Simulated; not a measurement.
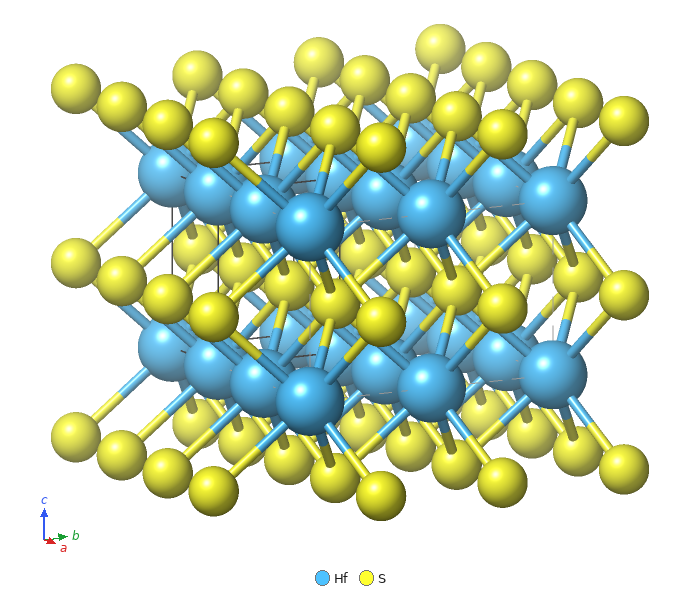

HfS (space group P-6m2, No. 187). Coordinates: the input geometry of an electronic-structure calculation (not necessarily at equilibrium).

Bonds are taken as Hf–S below 2.9 Å; no other contact counts. Simplification: prune 0- and 1-connected atoms, fold 2-connected ones into links.

> What kind of net remains, and which atoms are its nodes?

A uninodal 6-connected, three-periodic net: Hf and S are 6-connected nodes.

> Does the net have a name?

It is the acs net, known from WC.

> Is the net interpenetrated?

It is a single net, without interpenetration.

> Give the point symbol of each node (shortest cycle at each angle).

Hf and S: 4^9.6^6.

The simplified net, drawn on the atoms' positions. Nodes are coloured by element. Short stubs are edges that leave the cut-out.

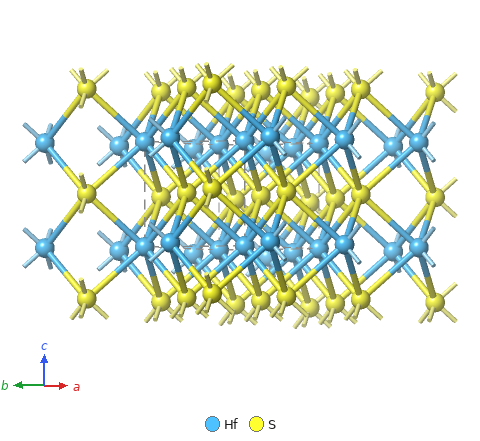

Cost: the PBE single point behind this (18 atoms in its input) took 3.8 s on 4 threads of Arm Neoverse V1, with a peak memory of 0.8 GiB. The host was shared, so the time is rough. The program was a development build.
